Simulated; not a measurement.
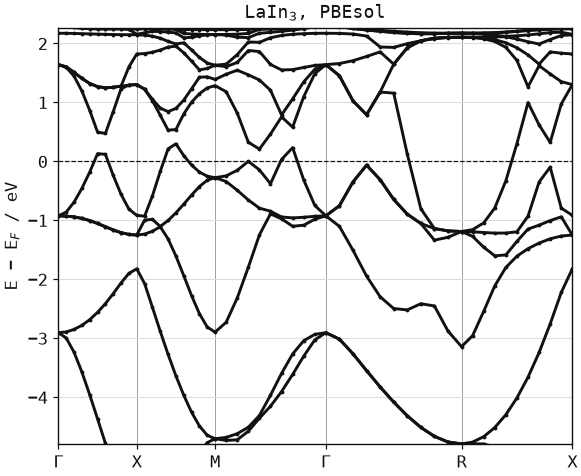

Write a caption that states what the plot shows.

Band structure of LaIn3, space group Pm-3m, 4 atoms in the cell (cubic a = 4.774 Å). PBEsol, all-electron LAPW, no spin polarisation, no spin-orbit coupling, 6×6×6 k mesh, Fermi-Dirac smearing of 0.05 eV. Energies are counted from the Fermi level.

A metal: bands cross the Fermi level along this path. At X the nearest levels lie 0.92 eV below and 1.30 eV above the Fermi level.

Spin-orbit coupling is left out, which matters for La and In. The cell comes from a database of computed structures, and whether it is the stable form of this composition wasn't checked. Bands are joined in order of energy, so crossings between the computed points show as kinks or gaps.

Run time: the PBEsol band structure behind this (4 atoms in its input) took 8.2 s on 4 threads of Arm Neoverse V1, with a peak memory of 0.42 GiB. The host was shared with other jobs. The program was a development build.
